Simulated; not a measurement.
GaN

Input

```
crystal:
  lattice:
    - [0.0, 2.1183452912, 2.1183452912]
    - [2.0329358912, 0.0854094, 2.0329358912]
    - [2.1183452912, 2.1183452912, 0.0]
  atoms:
    - { symbol: Ga, position: [-0.0135195955, 0.0405587864, -0.0135195955] }
    - { symbol: "N", position: [0.5135195955, 0.4594412136, 0.5135195955] }
basis:
  ecutwfc: 500
kpoints:
  mp_grid: { grid: [12, 12, 12] }
hamiltonian:
  xc: r2scan
scf:
  occupations: { method: gaussian, width: 0.02 }
output:
  forces: true
  stress: true
  eigenvalues: true
  write_density: true
  write_potential: true
  elf: true
  volumetric_format: npy
```

Command:

```sh
dft run input.yaml --threads 1 --pin off --max-ram 2560MiB --backend cpu --events-out ev --progress --plain --runs-dir out
```

Below, planes, directions and counts refer to the conventional cell (a = 3.00 Å, b = 3.00 Å, c = 6.89 Å, α = 90.00°, β = 90.00°, γ = 120.00°).

Space group R3m; a structure from a database of computed crystals, not necessarily the ambient phase; changed on purpose from its base cell (strained and moved within a subgroup); not relaxed (largest force 0.8 eV/Å); computed pressure about 18 GPa in this cell.

Method: DFT r2SCAN, scalar-relativistic, plane waves, PAW.

Q: What can the converged valence pseudo-density and electron localisation function tell about the bonding?

A: Ga–N (1.98 Å): ρ is about 0.68 e/Å³ halfway; the ELF peaks at about 0.85 in the valence shell of N, 0.7 Å from its nucleus, and is about 0.40 at the midpoint.
Ga–N (2.19 Å): ρ at the midpoint is about 0.45 e/Å³; the ELF peaks at about 0.80 in the valence shell of N, 0.7 Å from its nucleus, and is about 0.35 at the midpoint.

Q: Metal or insulator at this level of theory?

A: It is gapped, with a Kohn–Sham gap of 1.3 eV on the k-point mesh (the band edges may lie off the mesh, which would make the gap smaller).

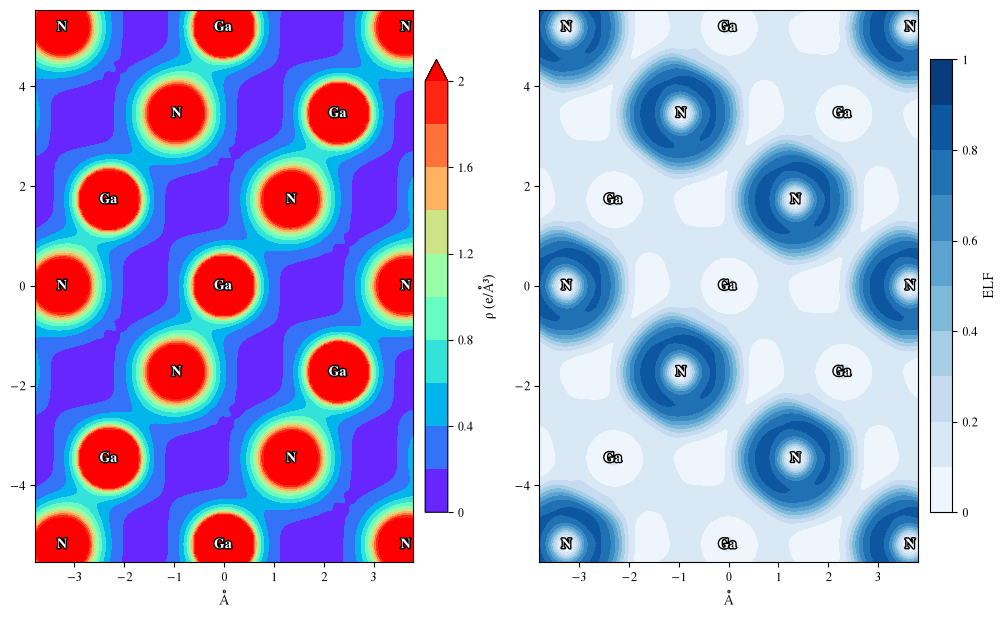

Computed valence pseudo-density and electron localisation function on the (110) plane of the conventional cell, in this order. 

The density is the valence pseudo-density of a PAW calculation; it isn't the true density close to the nuclei.

Cost: the r2SCAN single point behind this (2 atoms in its input) took 15 s (wall time) on one thread (processor not recorded). The program was a development build.
